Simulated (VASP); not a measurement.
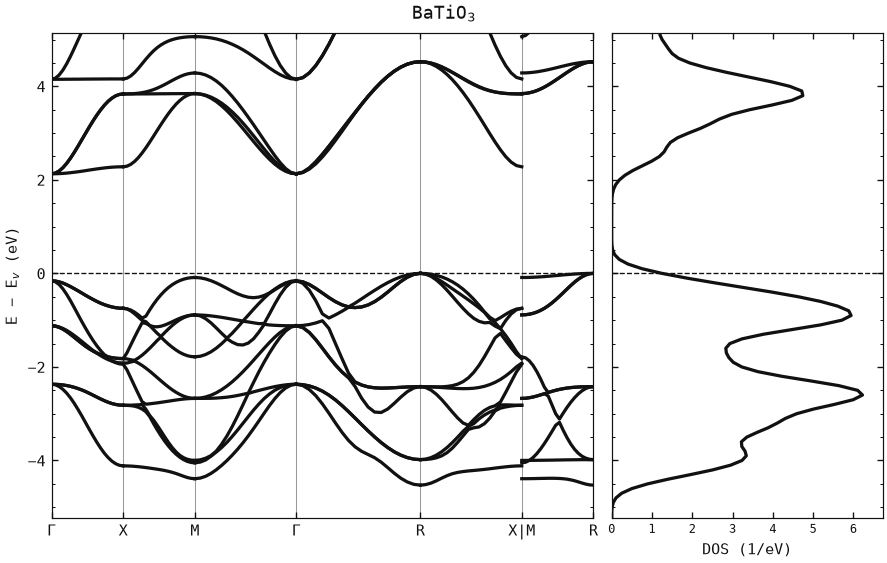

Band structure and density of states of cubic perovskite-type BaTiO₃, space group Pm-3m, 5 atoms in the cell (cubic a = 4.006 Å). Level of theory: r2SCAN, VASP PAW PBE potentials, release 64 (Ba_sv, Ti_sv, O), no spin polarisation, no spin-orbit coupling, 8×8×8 k mesh, 520 eV cutoff; code VASP. Energies are counted from the top of the valence band. The DOS curve is built from the levels of the k mesh with Gaussians 0.55 eV wide, which also blur the band edges; ripples of that width can come from the mesh.

The material is gapped. The gap along this path is 2.13 eV and indirect, from the valence-band top at R to the conduction-band bottom at Γ; the smallest direct gap is 2.29 eV, at Γ. At M the top valence band lies only 0.09 eV lower. Three bands meet at the valence-band top at R: it is triply degenerate (spin aside). The top valence band spans 1.0 eV and the lowest conduction band 2.4 eV. The direct gaps are 3.93 eV at M, 3.03 eV at X and 2.29 eV at Γ.

The PAW data sets were made with another functional. LDA, GGA and most meta-GGA functionals understate gaps. BaTiO3 is cubic only at high temperature; at room temperature it is distorted.

Time and hardware: the r2SCAN band structure behind this (5 atoms in its input) needed 3.1 min (wall time) on 2 MPI ranks of Intel Xeon Platinum 8559C (Emerald Rapids). Command: `mpirun -np 2 vasp_std > vasp.out`. The host was shared with other jobs.
